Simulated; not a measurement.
System: Ge, space group Fmmm (No. 69).

Starting cell:
```yaml
crystal:
  lattice:
    - [0.00000, 2.88574, 5.11566]
    - [2.63050, 0.00000, 5.11566]
    - [2.63050, 2.88574, 0.00000]
  atoms:
    - { symbol: Ge, position: [0.72649, 0.27351, 0.72649] }
    - { symbol: Ge, position: [0.27351, 0.72649, 0.27351] }
    - { symbol: Ge, position: [0.21813, 0.21813, 0.78187] }
    - { symbol: Ge, position: [0.78187, 0.78187, 0.21813] }
```

Calculation: plane-wave DFT, no spin polarisation; energies at scaled volumes of the given cell, shape and fractions fixed, counted from the fit's minimum, third-order Birch-Murnaghan fit. Level: r2SCAN.

k mesh 7×7×7; occupations Fermi–Dirac; smearing width 0.05 eV; potentials built-in PAW; wave cutoff 500 eV; density cutoff 2000 eV.

What does the calculation give for the energy against volume? The volume takes the values 18.25, 18.64, 19.03, 19.42, 19.80, 20.19, 20.58 Å³/atom.

A third-order Birch–Murnaghan fit gives V0 = 18.76 Å³/atom, B0 = 76.4 GPa and B′ = 4.8. The energy is 3.43 meV/atom at volume 18.25 Å³/atom and 35.33 meV/atom at 20.58 Å³/atom; the lowest computed point is at volume 18.64 Å³/atom (0.17 meV/atom), and no other minimum shows.

```json
{"volume (Å³/atom)": "18.25", "energy (meV/atom)": "3.43"}
{"volume (Å³/atom)": "18.64", "energy (meV/atom)": "0.17"}
{"volume (Å³/atom)": "19.03", "energy (meV/atom)": "0.91"}
{"volume (Å³/atom)": "19.42", "energy (meV/atom)": "5.18"}
{"volume (Å³/atom)": "19.80", "energy (meV/atom)": "12.56"}
{"volume (Å³/atom)": "20.19", "energy (meV/atom)": "22.70"}
{"volume (Å³/atom)": "20.58", "energy (meV/atom)": "35.33"}
```

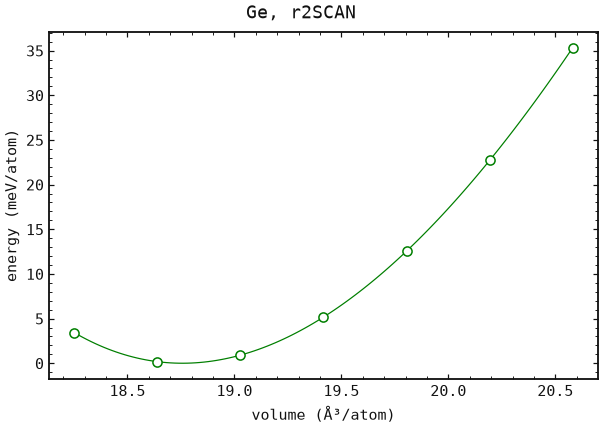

Note: the atomic fractions, and in a volume scan the shape, are frozen while scaling, which makes layered, chain and framework solids too stiff.

Time and hardware: a run of the r2SCAN equation of state behind this (4 atoms in its input) took 3 min on 2 threads of Arm Neoverse N1. The host was shared, so the time is rough. The program was a development build.
